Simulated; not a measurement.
System: ZrPbO₃, space group Amm2 (No. 38).

The given structure:
```
CELL_PARAMETERS angstrom
4.11598 0.00000 0.00000
0.00000 2.93047 2.99744
0.00000 -2.93047 2.99744
ATOMIC_POSITIONS crystal
Zr 0.50000 0.49226 0.49226
Pb 0.00000 0.04978 0.04978
O 0.50000 0.43817 0.97068
O 0.50000 0.97068 0.43817
O 0.00000 0.44211 0.44211
```

How it was computed, with an electronic-structure code: all atoms of one element of a crystal moved along a line, all else fixed, by plane-wave density functional theory with PAW datasets, free energies less that of the undisturbed cell, pressure positive in compression; scalar-relativistic. Level: PBEsol, no spin polarisation.

- wave cutoff: 420 eV
- k mesh: 6×6×6
- occupations: Gaussian
- smearing width: 0.05 eV
- k shift: (0, 0, 0) (mesh steps)
- start: relaxed
- moved element: Zr
- direction: (0, 0, 1) (Cartesian unit vector)

Predict the energy change, force along the direction (sum over moved atoms), pressure and gap on the k mesh against displacement. The displacement takes the values −0.1000, −0.0750, −0.0500, −0.0250, 0.0000, 0.0250, 0.0500, 0.0750, 0.0875, 0.1000 Å.

The energy rises on both sides of the starting structure, which is therefore a minimum along this path. The energy change is 0.0527 eV/cell at displacement −0.1000 Å and 0.0654 eV/cell at 0.1000 Å; the lowest computed point is at displacement 0.0000 Å (0.0000 eV/cell). The force along the direction (sum over moved atoms) falls from 1.00 eV/Å at displacement −0.1000 Å to −1.39 eV/Å at 0.1000 Å, and changes sign near 0.000 Å. The pressure goes from 0.599 GPa at displacement −0.1000 Å to 0.564 GPa at 0.1000 Å, not monotonically, with a low of 0.001 GPa at 0.0000 Å. The gap on the k mesh stays open and runs from 2.621 eV at displacement −0.1000 Å to 2.575 eV at 0.1000 Å.

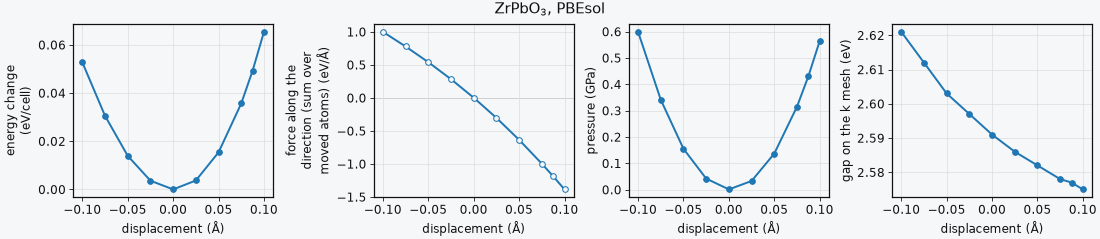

Timing: 10 of the runs behind this (PBEsol single point; inputs of 5 atoms) took 7.9 to 12 s of wall time each (median 8 s), on one thread of Arm Neoverse V2. Launch command: `dft run input.yaml --threads 1 --pin off --max-ram 2560MiB --backend cpu --events-out ev --progress --plain --runs-dir out`. The hosts were shared with other jobs. The program was a development build.
